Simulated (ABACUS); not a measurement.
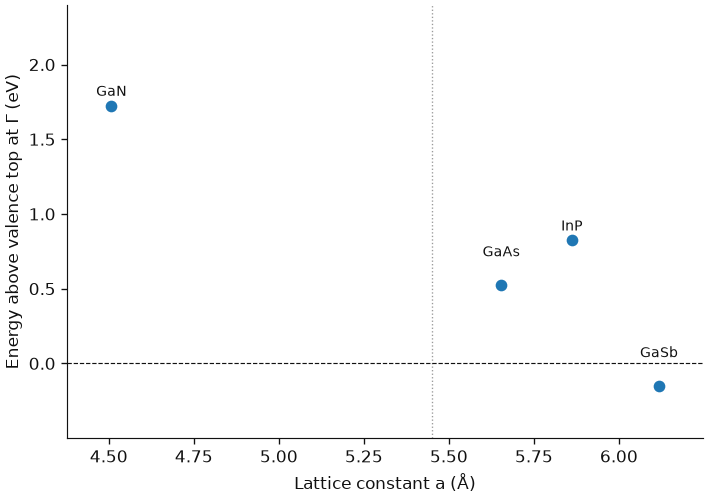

Lowest conduction level at Γ, counted from the valence-band top at Γ, for five zincblende crystals against the lattice constant, each in its database cell. A negative value at Γ means that the s-like level, then filled, lies under the p-like triplet: the bands are inverted and there is no gap. All by ABACUS with M06-L, without spin-orbit coupling, no moments; potentials: SG15 ONCV 1.2 PBE.

| compound | a (Å) | k mesh | Γ (eV) | smallest gap found (eV) |
| --- | --- | --- | --- | --- |
| GaN | 4.507 | 6×6×6 | 1.72 | 1.72 |
| GaAs | 5.654 | 5×5×5 | 0.53 | 0.53 |
| InP | 5.861 | 5×5×5 | 0.82 | 0.82 |
| GaSb | 6.118 | 5×5×5 | −0.15 | none |

Q: GaP (a = 5.451 Å, dotted line) is left out. Estimate its value at Γ.

A: A straight line through the other values at Γ gives 0.82 eV. The run gives 2.05 eV at Γ, so the line misses by 1.23 eV: a straight line in the lattice constant doesn't capture this level.

Q: Does the value at Γ follow the lattice constant?

A: Loosely: it tends to fall by about 1.1 eV per Å (correlation −0.73). More than one element changes from compound to compound, so size isn't the only cause. The lowest value is −0.15 eV (GaSb) and the highest 2.05 eV (GaP).

The potentials were made for another functional. Spin-orbit coupling is left out, which matters for Sb, In and As. The usual form of GaN is wurtzite. GaP: measured GaP has its conduction bottom near X; the order of its valleys hangs on the functional and the volume. Measured GaSb has a positive gap at its own volume; this functional understates it. The cells aren't all at rest for this functional, so they lie at different pressures. In GaP the smallest gap lies off the points plotted.

Run times: 5 timed runs behind this (M06-L band structure; inputs of 2 atoms) took 18 to 59 s of wall time each (median 26 s), on 4 MPI ranks of various Intel Xeon processors. The hosts were shared with other jobs, which can slow a run.
